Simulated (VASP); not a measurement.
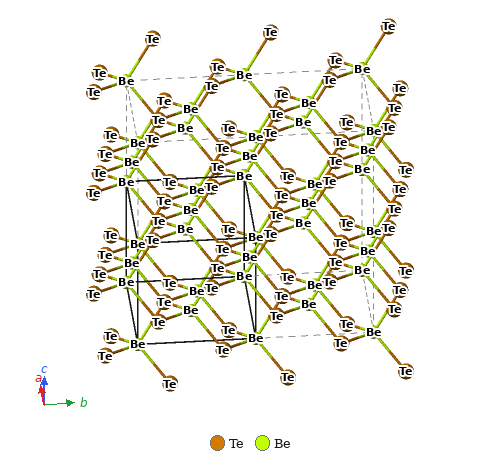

BeTe (space group F-43m, No. 216): coordinates from a relaxation with VASP 6.6.1, VASP Kohn-Sham DFT of a periodic cell, HSE06, VASP PAW PBE potentials, recommended.

Bonds are taken as Be–Te below 2.7 Å; no other contact counts. Simplification: prune 0- and 1-connected atoms, fold 2-connected ones into links.

What kind of net remains, and which atoms are its nodes?

Answer. A uninodal 4-connected, three-periodic net: Te and Be are 4-connected nodes.

Which named net is it?

Answer. It is the dia net, known from diamond, zinc blende and cristobalite.

Is the net interpenetrated?

Answer. It is a single net, without interpenetration.

How many nodes does the smallest cycle have?

Answer. Six.

Give the first six terms of the coordination sequence (nodes one, two, three … edges away).

Answer. Te and Be: 4, 12, 24, 42, 64, 92.

The simplified net, drawn on the atoms' positions. Nodes are coloured by element. Short stubs are edges that leave the cut-out.

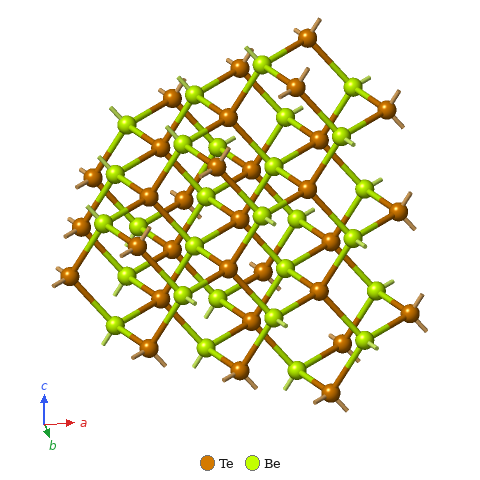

The HSE06 cell relaxation behind this (2 atoms in its input) took 3.4 min of wall time on one MPI rank of Intel Xeon Platinum 8488C (Sapphire Rapids). The command was `mpirun -np 1 vasp_std > vasp.out`. The host was shared with other jobs.
